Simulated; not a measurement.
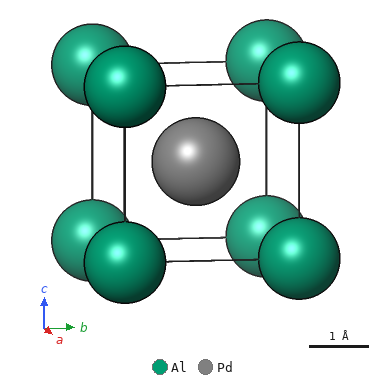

Shown here is a spheres-only view of the crystal, taken slightly off an axis. The conventional unit cell is drawn as a box.

Unit-cell dimensions: a = 3.05 Å, b = 3.05 Å, c = 3.05 Å, α = 90.00°, β = 90.00°, γ = 90.00°.

**What ratio of elements does the structure have?**

AlPd. The cell holds 1 Al, 1 Pd, counting shared atoms by their share.

**Determine the space group.**

Pm-3m (No. 221), with Al on 1a and Pd on 1b.

**Give the prototype.**

Caesium chloride (CsCl, B2) type.

The structure was taken from a structure listed in the Materials Project. Earlier steps of the study may have refined or changed the cell and positions. It was the input of a calculation with the program.

The r2SCAN single point behind this (2 atoms in its input) took 2 s (wall time) on one thread (processor not recorded). The program was a development build.
